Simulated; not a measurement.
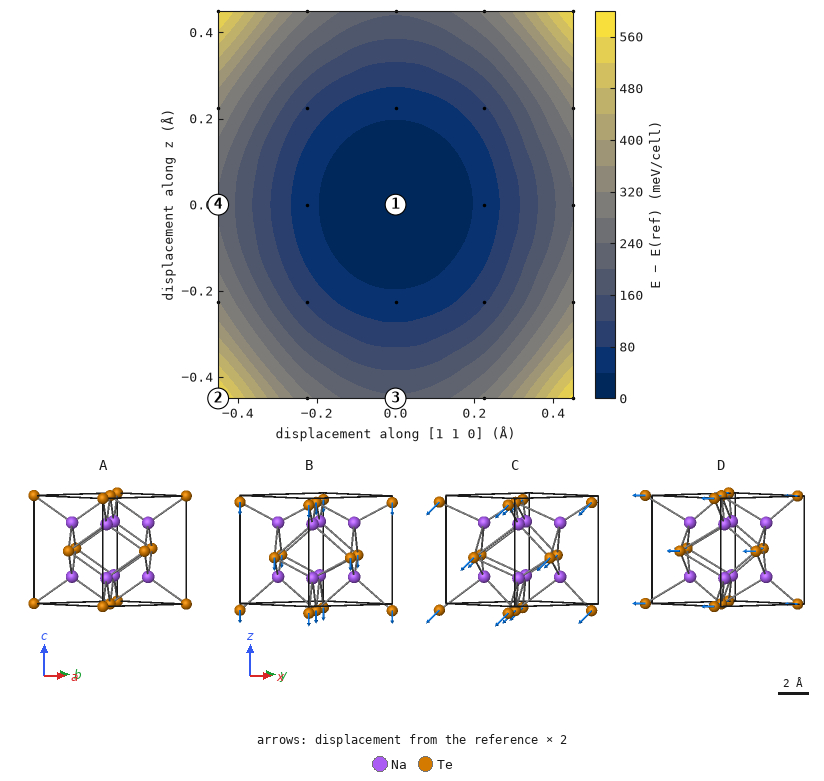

Solid Na2Te (Fm-3m): the Te atom (one in each cell of 3 atoms) is moved over the plane of the Cartesian directions [1 1 0] and z, all else fixed. The map is interpolated between the computed points (dots). The frames are shuffled; each belongs to one numbered point. A ball-and-stick model of the conventional cell (4 times the calculation's cell), seen nearly along the normal of the scanned plane. Blue arrows: displacements from the reference. Lengths and directions refer to the drawn axes.

Theory: DFT PBEsol, scalar-relativistic, plane waves, PAW. Set-up: plane-wave cutoff 420 eV; k-point mesh 6 × 6 × 6; occupations gaussian; smearing width 0.05 eV; no spin polarisation. Energies (free energies at the smearing named) are counted from the cell as listed in its source, which wasn't relaxed.

Which frame belongs to which numbered point?

Point 1 is frame A, at (0.000, 0.000) and 0 meV/cell; 2 is frame C, at (−0.450, −0.450) and 572 meV/cell; 3 is frame B, at (0.000, −0.450) and 206 meV/cell; 4 is frame D, at (−0.450, 0.000) and 236 meV/cell. In pairs of (displacement along [1 1 0] (Å); displacement along z (Å)): the lowest computed point lies at (0.000, 0.000) (0 meV/cell), the highest at (−0.450, −0.450), (0.450, 0.450), (0.450, −0.450), (−0.450, 0.450) (572 meV/cell).  Over the ranges scanned the energy rises by about as much along both axes.

Run times: 9 of the runs behind this (PBEsol single point; inputs of 3 atoms) took 2.8 to 19 s of wall time each (median 8.6 s), on one thread of Arm Neoverse V1 or Intel Xeon Platinum 8375C (Ice Lake). Launch command of the longest: `dft run input.yaml --threads 1 --pin off --max-ram 2560MiB --backend cpu --events-out ev --progress --plain --runs-dir out`. The hosts were shared, and the program was a development build.
